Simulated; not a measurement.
This input was run:

```
crystal:
  lattice:
    - [4.4000020281, 0.0, 0.0]
    - [0.0, 4.4000020281, 0.0]
    - [0.0, 0.0, 7.2377235698]
  atoms:
    - { symbol: Ba, position: [0.0, 0.5, 0.2074819643] }
    - { symbol: Ba, position: [0.5, 0.0, 0.7925180357] }
    - { symbol: H, position: [0.0, 0.0, 0.0] }
    - { symbol: H, position: [0.5, 0.5, 0.0] }
    - { symbol: Cl, position: [0.0, 0.5, 0.6539561318] }
    - { symbol: Cl, position: [0.5, 0.0, 0.3460438682] }
kpoints:
  mp_grid: { grid: [6, 6, 4] }
  band_path:
    path:
      - [[0.0, 0.0, 0.0], [6.239351164128e-52, 0.5, 0.0], [0.5, 0.5, 0.0], [0.0, 0.0, 0.0], [0.0, 0.0, 0.5], [6.239351164128e-52, 0.5, 0.5], [0.5, 0.5, 0.5], [0.0, 0.0, 0.5]]
      - [[6.239351164128e-52, 0.5, 0.0], [6.239351164128e-52, 0.5, 0.5]]
      - [[0.5, 0.5, 0.0], [0.5, 0.5, 0.5]]
    npoints: 10
hamiltonian:
  xc: pbe
scf:
  occupations: { method: fermi_dirac, width: 0.02 }
  n_extra_bands: 5
output:
  forces: true
  stress: true
  eigenvalues: true
```

System: BaHCl, space group P4/nmm, 6 atoms in the cell, relaxed with r2SCAN.

PBE, built-in PAW set, no spin polarisation, no spin-orbit coupling, 6×6×4 k mesh, 420 eV cutoff.

Predict the main features of the density of states.

There is a gap; over the k points computed it is 3.41 eV (direct to within 0.02 eV). Within the window shown, the tallest peak of the filled states lies 2.2 eV under the valence-band top, at about 11 states per eV and cell.

LDA, GGA and most meta-GGA functionals understate gaps.

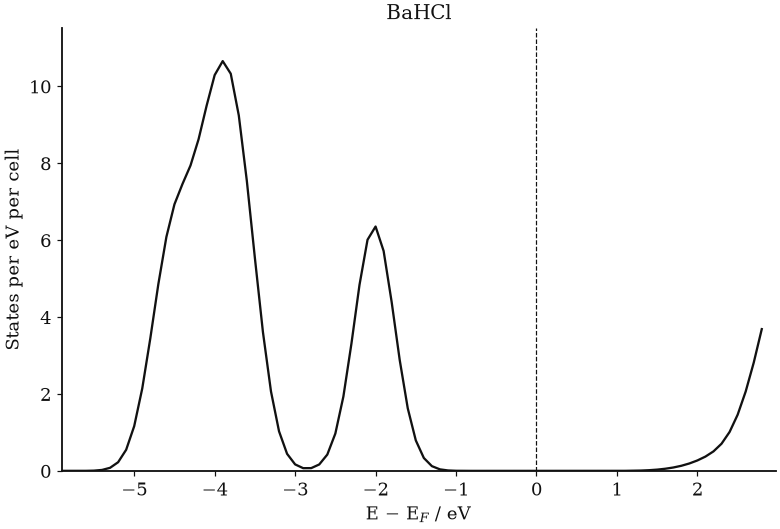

Density of states. Energies are counted from the Fermi level. The DOS curve is built from the levels of the k mesh with Gaussians 0.55 eV wide, which also blur the band edges; ripples of that width can come from the mesh.

Time and hardware: the PBE band structure behind this (6 atoms in its input) took 4.8 s (wall time) on 2 threads of AMD EPYC 7R13 (Zen 3). The command was `dft run input.yaml --threads 2 --pin off --max-ram 20275MiB --backend cpu --events-out ev --progress --plain --runs-dir out`. The host was shared with other jobs. The program was a development build.
